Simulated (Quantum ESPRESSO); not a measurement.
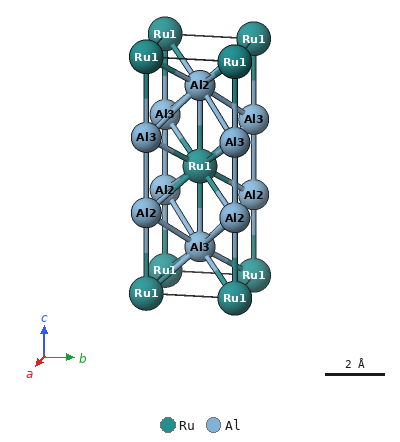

**Figure 1.** The structure (ball-and-stick view of the cell 2 times as large as that of the calculation, set on its symmetry axes, seen slightly off an axis; atoms are numbered from 1 in the order of the input). An atom can appear more than once, as a periodic image.

# Band-structure run, with input and output: Al$_{2}$Ru

Al$_{2}$Ru (I4/mmm, 3 atoms in the cell), computed with Kohn-Sham DFT of a periodic cell, PBEsol, GBRV 1.5 PBEsol, no spin polarisation (Quantum ESPRESSO 7.5).

The structure derives from a Materials Project entry.

## Log
```
This program is part of the open-source Quantum ESPRESSO suite
     for quantum simulation of materials; please cite
         "P. Giannozzi et al., J. Phys.:Condens. Matter 21 395502 (2009);
         "P. Giannozzi et al., J. Phys.:Condens. Matter 29 465901 (2017);
         "P. Giannozzi et al., J. Chem. Phys. 152 154105 (2020);
          URL
     in publications or presentations arising from this work. More details at

     Message from routine setup:
     using ibrav=0 with symmetry is DISCOURAGED, use correct ibrav instead

     K-points division:     npool     =       2
     Subspace diagonalization in iterative solution of the eigenvalue problem:
     a serial algorithm will be used

     G-vector sticks info
     --------------------
     sticks:   dense  smooth     PW     G-vecs:    dense   smooth      PW
     Sum        1913     955    355                31993    11331    2653

     Using Slab Decomposition

     bravais-lattice index     =            0
     lattice parameter (alat)  =       8.0000  a.u.
     unit-cell volume          =     277.4845 (a.u.)^3
     number of atoms/cell      =            3
     number of atomic types    =            2
     number of electrons       =        22.00
     number of Kohn-Sham states=           18
     kinetic-energy cutoff     =      45.0000  Ry
     charge density cutoff     =     360.0000  Ry
     scf convergence threshold =      6.0E-10
     mixing beta               =       0.5000
     number of iterations used =            8  plain     mixing
     Exchange-correlation= SLA  PW   PSX  PSC
                           (   1   4  10   8   0   0   0)

     celldm(1)=   8.000000  celldm(2)=   0.000000  celldm(3)=   0.000000
     celldm(4)=   0.000000  celldm(5)=   0.000000  celldm(6)=   0.000000

     crystal axes: (cart. coord. in units of alat)
               a(1) = (  -0.368596   0.368596   0.997257 )
               a(2) = (   0.368596  -0.368596   0.997257 )
               a(3) = (   0.368596   0.368596  -0.997257 )

     reciprocal axes: (cart. coord. in units 2 pi/alat)
               b(1) = (  0.000000  1.356498  0.501375 )
               b(2) = (  1.356498  0.000000  0.501375 )
               b(3) = (  1.356498  1.356498  0.000000 )

     PseudoPot. # 1 for Ru read from file:
     ru_pbesol_v1.2.uspp.F.UPF
     Pseudo is Ultrasoft + core correction, Zval = 16.0
     Generated by new atomic code, or converted to UPF format
     Using radial grid of  967 points,  6 beta functions with:
                l(1) =   0
                l(2) =   0
                l(3) =   1
                l(4) =   1
                l(5) =   2
                l(6) =   2
     Q(r) pseudized with  8 coefficients,  rinner =    1.300   1.300   1.300
                                                       1.300   1.300

     PseudoPot. # 2 for Al read from file:
     al_pbesol_v1.uspp.F.UPF
     Pseudo is Ultrasoft + core correction, Zval =  3.0
     Generated by new atomic code, or converted to UPF format
     Using radial grid of  893 points,  3 beta functions with:
                l(1) =   0
                l(2) =   1
                l(3) =   2
     Q(r) pseudized with  8 coefficients,  rinner =    0.900   0.900   0.900
                                                       0.900   0.900

     atomic species   valence    mass     pseudopotential
     Ru               16.00   101.07000     Ru( 1.00)
     Al                3.00    26.98150     Al( 1.00)

     16 Sym. Ops., with inversion, found

   Cartesian axes

     site n.     atom                  positions (alat units)
         1        Ru     tau(   1) = (   0.0000000   0.0000000   0.0000000  )
         2        Al     tau(   2) = (   0.0000000   0.0000000   0.6797260  )
         3        Al     tau(   3) = (  -0.0000000  -0.0000000   1.3147880  )

     number of k points=   163  Fermi-Dirac smearing, width (Ry)=  0.0037

     Number of k-points >= 100: set verbosity='high' to print them.

     Dense  grid:    31993 G-vectors     FFT dimensions: (  60,  60,  60)

     Smooth grid:    11331 G-vectors     FFT dimensions: (  40,  40,  40)

     Initial potential from superposition of free atoms

     starting charge      20.9953, renormalised to      22.0000

     negative rho (up, down):  7.386E-02 0.000E+00
     Starting wfcs are   21 randomized atomic wfcs

     Self-consistent Calculation

     iteration #  1     ecut=    45.00 Ry     beta= 0.50
     Davidson diagonalization with overlap
     ethr =  1.00E-02,  avg # of iterations =  4.9

     negative rho (up, down):  7.463E-02 0.000E+00

     total energy              =    -206.56096771 Ry
     estimated scf accuracy    <       2.46457818 Ry

     iteration #  2     ecut=    45.00 Ry     beta= 0.50
     Davidson diagonalization with overlap
     ethr =  1.00E-02,  avg # of iterations =  2.1

     negative rho (up, down):  7.354E-02 0.000E+00

     total energy              =    -207.06397505 Ry
     estimated scf accuracy    <       5.06703414 Ry

     iteration #  3     ecut=    45.00 Ry     beta= 0.50
     Davidson diagonalization with overlap
     ethr =  1.00E-02,  avg # of iterations =  1.9

     negative rho (up, down):  7.322E-02 0.000E+00

     total energy              =    -207.71672620 Ry
     estimated scf accuracy    <       0.02006498 Ry

     iteration #  4     ecut=    45.00 Ry     beta= 0.50
     Davidson diagonalization with overlap
     ethr =  9.12E-05,  avg # of iterations =  3.3

     negative rho (up, down):  7.331E-02 0.000E+00

     total energy              =    -207.71925395 Ry
     estimated scf accuracy    <       0.00242201 Ry

     iteration #  5     ecut=    45.00 Ry     beta= 0.50
     Davidson diagonalization with overlap
     ethr =  1.10E-05,  avg # of iterations =  2.4

     negative rho (up, down):  7.339E-02 0.000E+00

     total energy              =    -207.71949009 Ry
     estimated scf accuracy    <       0.00013129 Ry

     iteration #  6     ecut=    45.00 Ry     beta= 0.50
     Davidson diagonalization with overlap
     ethr =  5.97E-07,  avg # of iterations =  2.6

     negative rho (up, down):  7.340E-02 0.000E+00

     total energy              =    -207.71950855 Ry
     estimated scf accuracy    <       0.00002099 Ry

     iteration #  7     ecut=    45.00 Ry     beta= 0.50
     Davidson diagonalization with overlap
     ethr =  9.54E-08,  avg # of iterations =  1.5

     negative rho (up, down):  7.339E-02 0.000E+00

     total energy              =    -207.71951162 Ry
     estimated scf accuracy    <       0.00000006 Ry

     iteration #  8     ecut=    45.00 Ry     beta= 0.50
     Davidson diagonalization with overlap
     ethr =  2.83E-10,  avg # of iterations =  4.4

     negative rho (up, down):  7.338E-02 0.000E+00

     total energy              =    -207.71951173 Ry
     estimated scf accuracy    <       0.00000003 Ry

     iteration #  9     ecut=    45.00 Ry     beta= 0.50
     Davidson diagonalization with overlap
     ethr =  1.44E-10,  avg # of iterations =  1.1

     negative rho (up, down):  7.338E-02 0.000E+00

     End of self-consistent calculation

     Number of k-points >= 100: set verbosity='high' to print the bands.

     the Fermi energy is    14.0362 ev

!    total energy              =    -207.71951174 Ry
     estimated scf accuracy    <          3.8E-10 Ry
     smearing contrib. (-TS)   =      -0.00015665 Ry
     internal energy E=F+TS    =    -207.71935509 Ry

     The total energy is F=E-TS. E is the sum of the following terms:
     one-electron contribution =     -92.51817347 Ry
     hartree contribution      =      57.02446325 Ry
     xc contribution           =     -34.53448951 Ry
     ewald contribution        =    -137.69115537 Ry

     convergence has been achieved in   9 iterations

     negative rho (up, down):  7.338E-02 0.000E+00

     Forces acting on atoms (cartesian axes, Ry/au):

     atom    1 type  1   force =    -0.00000000   -0.00000000    0.00000000
     atom    2 type  2   force =    -0.00000000   -0.00000000    0.00123311
     atom    3 type  2   force =     0.00000000    0.00000000   -0.00123311

     Total force =     0.001744     Total SCF correction =     0.000001

     Computing stress (Cartesian axis) and pressure

     negative rho (up, down):  7.338E-02 0.000E+00
          total   stress  (Ry/bohr**3)                   (kbar)     P=       -5.88
  -0.00002124   0.00000000  -0.00000000           -3.12        0.00       -0.00
  -0.00000000  -0.00002124  -0.00000000           -0.00       -3.12       -0.00
  -0.00000000  -0.00000000  -0.00007743           -0.00       -0.00      -11.39

=------------------------------------------------------------------------------=
   JOB DONE.
=------------------------------------------------------------------------------=
```

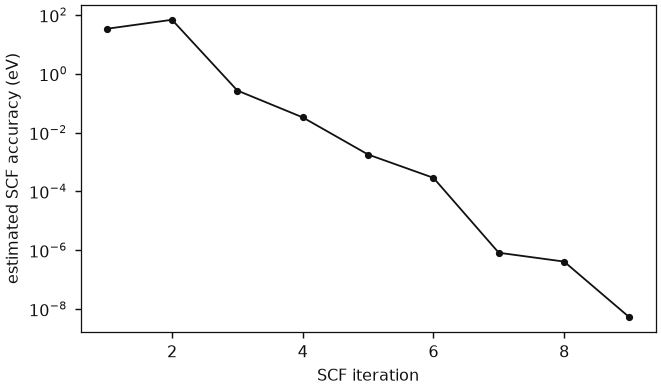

**Figure 2.** Convergence of the self-consistent field: estimated SCF accuracy against the iteration. The field takes 9 iterations in all.

The run was set up as follows.

## Input file
```
&CONTROL
  calculation = 'scf'
  prefix = 'pwscf'
  outdir = './tmp'
  pseudo_dir = './pseudo'
  tprnfor = .true.
  tstress = .true.
  disk_io = 'low'
/
&SYSTEM
  ibrav = 0
  celldm(1) = 8
  nat = 3
  ntyp = 2
  ecutwfc = 45
  ecutrho = 360
  nbnd = 18
  occupations = 'smearing'
  smearing = 'fd'
  degauss = 0.00367493
/
&ELECTRONS
  conv_thr = 6d-10
  electron_maxstep = 120
  mixing_beta = 0.5
/
ATOMIC_SPECIES
Ru   101.0700 ru_pbesol_v1.2.uspp.F.UPF
Al    26.9815 al_pbesol_v1.uspp.F.UPF
CELL_PARAMETERS alat
 -0.3685961875931   0.3685961875931   0.9972570395643
  0.3685961875931  -0.3685961875931   0.9972570395643
  0.3685961875931   0.3685961875931  -0.9972570395643
ATOMIC_POSITIONS crystal
Ru     0.0000000000    0.0000000000    0.0000000000
Al     0.3407978100    0.3407978100    0.0000000000
Al     0.6592021900    0.6592021900    0.0000000000
K_POINTS automatic
12 12 12 0 0 0
```

## File bands.in
```
&CONTROL
  calculation = 'bands'
  prefix = 'pwscf'
  outdir = './tmp'
  pseudo_dir = './pseudo'
  disk_io = 'low'
  verbosity = 'high'
/
&SYSTEM
  ibrav = 0
  celldm(1) = 8
  nat = 3
  ntyp = 2
  ecutwfc = 45
  ecutrho = 360
  nbnd = 18
  occupations = 'smearing'
  smearing = 'fd'
  degauss = 0.00367493
/
&ELECTRONS
  conv_thr = 1d-08
  electron_maxstep = 120
  mixing_beta = 0.5
  diago_full_acc = .true.
  startingwfc = 'random'
/
ATOMIC_SPECIES
Ru   101.0700 ru_pbesol_v1.2.uspp.F.UPF
Al    26.9815 al_pbesol_v1.uspp.F.UPF
CELL_PARAMETERS alat
 -0.3685961875931   0.3685961875931   0.9972570395643
  0.3685961875931  -0.3685961875931   0.9972570395643
  0.3685961875931   0.3685961875931  -0.9972570395643
ATOMIC_POSITIONS crystal
Ru     0.0000000000    0.0000000000    0.0000000000
Al     0.3407978100    0.3407978100    0.0000000000
Al     0.6592021900    0.6592021900    0.0000000000
K_POINTS crystal
60
 0.0000000000  0.0000000000  0.0000000000 1
 0.0000000000  0.0000000000  0.0555555556 1
 0.0000000000  0.0000000000  0.1111111111 1
 0.0000000000  0.0000000000  0.1666666667 1
 0.0000000000  0.0000000000  0.2222222222 1
 0.0000000000  0.0000000000  0.2777777778 1
 0.0000000000  0.0000000000  0.3333333333 1
 0.0000000000  0.0000000000  0.3888888889 1
 0.0000000000  0.0000000000  0.4444444444 1
 0.0000000000  0.0000000000  0.5000000000 1
-0.0683057809  0.0683057809  0.5000000000 1
-0.1114752028  0.1114752028  0.4568305781 1
-0.1546446248  0.1546446248  0.4136611562 1
-0.1978140467  0.1978140467  0.3704917343 1
-0.2409834686  0.2409834686  0.3273223124 1
-0.2841528905  0.2841528905  0.2841528905 1
-0.2435596204  0.2435596204  0.2435596204 1
-0.2029663503  0.2029663503  0.2029663503 1
-0.1623730803  0.1623730803  0.1623730803 1
-0.1217798102  0.1217798102  0.1217798102 1
-0.0811865401  0.0811865401  0.0811865401 1
-0.0405932701  0.0405932701  0.0405932701 1
 0.0000000000  0.0000000000  0.0000000000 1
 0.1000000000  0.1000000000 -0.1000000000 1
 0.2000000000  0.2000000000 -0.2000000000 1
 0.3000000000  0.3000000000 -0.3000000000 1
 0.4000000000  0.4000000000 -0.4000000000 1
 0.5000000000  0.5000000000 -0.5000000000 1
 0.4640254817  0.5359745183 -0.4640254817 1
 0.4280509635  0.5719490365 -0.4280509635 1
 0.3920764452  0.6079235548 -0.3920764452 1
 0.3561019270  0.6438980730 -0.3561019270 1
 0.3201274087  0.6798725913 -0.3201274087 1
 0.2841528905  0.7158471095 -0.2841528905 1
 0.1420764452  0.6079235548 -0.1420764452 1
 0.0000000000  0.5000000000  0.0000000000 1
 0.0357142857  0.4642857143  0.0357142857 1
 0.0714285714  0.4285714286  0.0714285714 1
 0.1071428571  0.3928571429  0.1071428571 1
 0.1428571429  0.3571428571  0.1428571429 1
 0.1785714286  0.3214285714  0.1785714286 1
 0.2142857143  0.2857142857  0.2142857143 1
 0.2500000000  0.2500000000  0.2500000000 1
 0.3333333333  0.3333333333  0.1438980730 1
 0.4166666667  0.4166666667  0.0377961460 1
 0.5000000000  0.5000000000 -0.0683057809 1
 0.5000000000  0.5000000000 -0.1075507099 1
 0.5000000000  0.5000000000 -0.1467956390 1
 0.5000000000  0.5000000000 -0.1860405680 1
 0.5000000000  0.5000000000 -0.2252854970 1
 0.5000000000  0.5000000000 -0.2645304260 1
 0.5000000000  0.5000000000 -0.3037753550 1
 0.5000000000  0.5000000000 -0.3430202840 1
 0.5000000000  0.5000000000 -0.3822652130 1
 0.5000000000  0.5000000000 -0.4215101420 1
 0.5000000000  0.5000000000 -0.4607550710 1
 0.5000000000  0.5000000000 -0.5000000000 1
 0.0000000000  0.0000000000  0.5000000000 1
 0.1250000000  0.1250000000  0.3750000000 1
 0.2500000000  0.2500000000  0.2500000000 1
```

Launch command:
```bash
OMP_NUM_THREADS=1 mpirun -n 2 pw.x -nk 2 -in pw.in > pw.out
OMP_NUM_THREADS=1 mpirun -n 2 pw.x -nk 2 -in bands.in > bands.out
```

## Key numbers

| quantity | value |
| --- | --- |
| outcome | converged |
| space group (tolerance 0.01 Å) | I4/mmm (139) |
| electrons treated | 22 |
| free energy | −2826.1679 eV |
| Fermi energy | 14.036 eV |
| gap on the k-point mesh | none (metallic) |
| pressure | −0.59 GPa |
| largest force (length of the vector) | 0.032 eV/Å |
| hardware | 2 threads of Arm Neoverse V2, 24 GiB of memory available, shared host |
| wall time | 66 s (CPU time 2.2 min) |
| peak memory | 0.28 GiB |

Notes on the run: negative rho.
